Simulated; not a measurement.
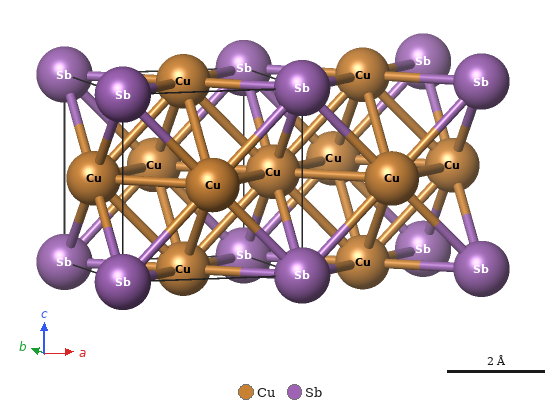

Reference structure: a symmetric starting cell of Cu₃Sb. Style: ball-and-stick. Shown: the cell of the calculation, repeated 2 × 1 × 1 with one cell outlined, slightly off an axis.

Computed with DFT PBEsol, scalar-relativistic, plane waves, PAW. (plane-wave cutoff 420 eV; k-point mesh 12 × 12 × 12; occupations gaussian; smearing width 0.1 eV; no spin polarisation)

The variant: All lengths are scaled by +4.7 % (volume +14.7 %), the atoms keeping their fractional coordinates. No relaxation follows. The starting cell wasn't computed here and needn't be at equilibrium, so the pressure needn't be due to the change alone.

Input file:
```yaml
crystal:
  lattice:
    - [4.0798103183, 0.0, 0.0]
    - [0.0, 4.0798103183, 0.0]
    - [0.0, 0.0, 4.0798103183]
  atoms:
    - { symbol: Cu, position: [0.5, 0.5, 0.0] }
    - { symbol: Cu, position: [0.5, 0.0, 0.5] }
    - { symbol: Cu, position: [0.0, 0.5, 0.5] }
    - { symbol: Sb, position: [0.0, 0.0, 0.0] }
basis:
  ecutwfc: 420
kpoints:
  mp_grid: { grid: [12, 12, 12] }
hamiltonian:
  xc: pbesol
scf:
  occupations: { method: gaussian, width: 0.1 }
output:
  forces: true
  stress: true
  eigenvalues: true
  populations: true
  write_density: true
  write_potential: true
  elf: true
  volumetric_format: npy
```

Run as
```bash
dft run input.yaml --threads 1 --pin off --max-ram 1331MiB --backend cpu --events-out ev --progress --plain --runs-dir out
```

Question: What does the calculation give for the changed structure?

Answer: The pressure is −14.7 GPa (not all of it need come from the change, since the unchanged cell can be under pressure at this level too). All forces vanish by symmetry. Near-neighbour distances before and after: Cu–Sb 2.756 → 2.885 Å, Cu–Cu 2.756 → 2.885 Å. The space group stays Pm-3m (No. 221).

Drawn alike, the variant:

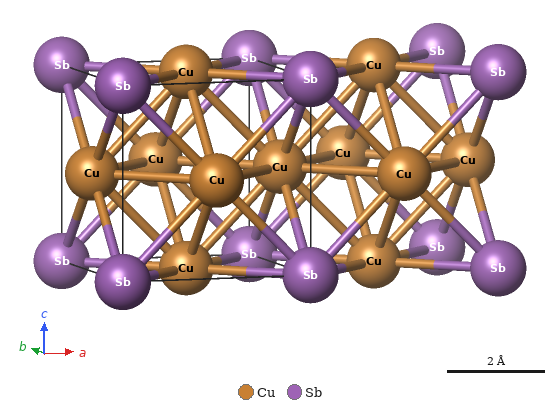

Time and hardware: the PBEsol single point behind this (4 atoms in its input) took 23 s (wall time) on one thread (processor not recorded). The program was a development build.
